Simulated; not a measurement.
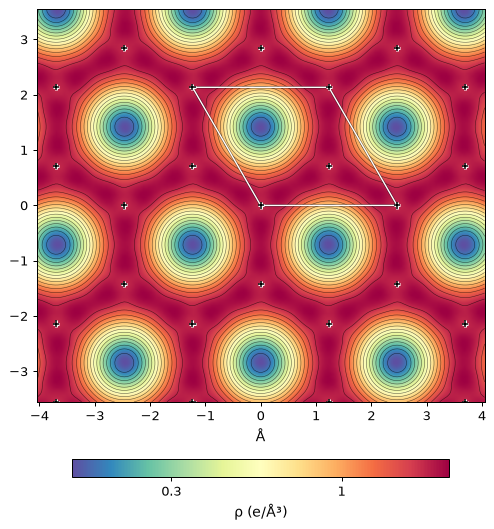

The valence electron density on a plane through atoms (crosses mark nuclei in the plane).

Theory: DFT PBE+D3(BJ), scalar-relativistic, plane waves, PAW.

Candidates:
A. C, a = 2.47 Å, b = 2.47 Å, c = 10.05 Å, α = 90.00°, β = 90.00°, γ = 120.00°. Space group R-3m.
B. BN, a = 2.51 Å, b = 2.51 Å, c = 9.88 Å, α = 90.00°, β = 90.00°, γ = 120.00°. Space group R3m; a cell that goes back to a database of computed crystals (as listed there, or changed since), not necessarily the ambient phase.

Which candidate gave the map?

Candidate A: C on the (001) plane of the conventional cell, which holds C. C–C (1.42 Å): ρ is about 2 e/Å³ halfway.

Run times: of two timed runs behind this (PBE+D3(BJ) cell relaxation), the shorter took 17 s of wall time and the longer 23 s, on 1 to 2 threads of Arm Neoverse V2 or Intel Xeon Platinum 8375C (Ice Lake). Shared hosts; development build.
